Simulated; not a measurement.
Consider ZnO.

```
CELL_PARAMETERS angstrom
1.62470 -2.81406 0.00000
-3.24940 0.00000 0.00000
0.00000 0.00000 -5.20380
ATOMIC_POSITIONS crystal
Zn 0.30603 0.66721 0.99784
Zn 0.66170 0.31444 0.48825
O 0.36219 0.67277 0.62860
O 0.67009 0.34558 0.12110
```

Space group P1; changed on purpose from its base cell (all atoms moved at random (sigma 0.1 A a component)); not relaxed (largest force 0.9 eV/Å); computed pressure about −6 GPa in this cell.

All numbers below come from an electronic-structure code, DFT LDA, scalar-relativistic, plane waves, PAW.

**What will maps of the valence pseudo-density and electron localisation function show?**

Zn–O (1.91 Å): ρ at the midpoint is about 0.7 e/Å³; the ELF peaks at about 0.85 in the valence shell of O, 0.6 Å from its nucleus, and is about 0.30 at the midpoint: no localised pair shows between them.

**Metal or insulator at this level of theory?**

It is gapped, with a Kohn–Sham gap of 0.77 eV on the k-point mesh (the band edges may lie off the mesh, which would make the gap smaller).

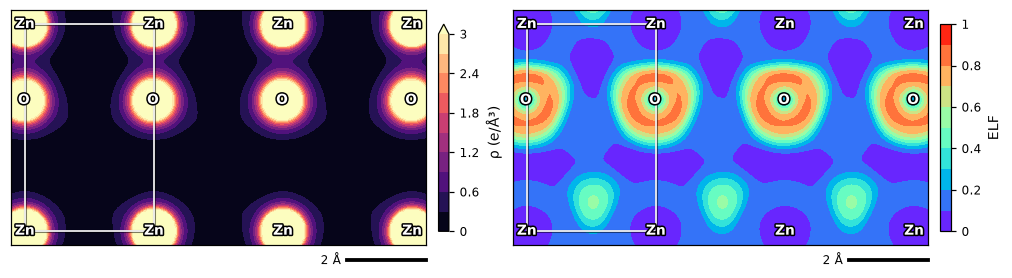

Computed valence pseudo-density and electron localisation function on the (010) plane of the conventional cell, in this order. 

In a PAW calculation such maps are meaningful between the atoms, not at the nuclei.

Time and hardware: the LDA single point behind this (4 atoms in its input) took 56 s on 2 threads of Intel Xeon at 2.5 GHz (Skylake/Cascade Lake), with a peak memory of 0.7 GiB. Launch command: `dft run input.yaml --threads 2 --pin off --max-ram 5120MiB --backend cpu --events-out ev --progress --plain --runs-dir out`. The host was shared, so the time is rough. The program was a development build.
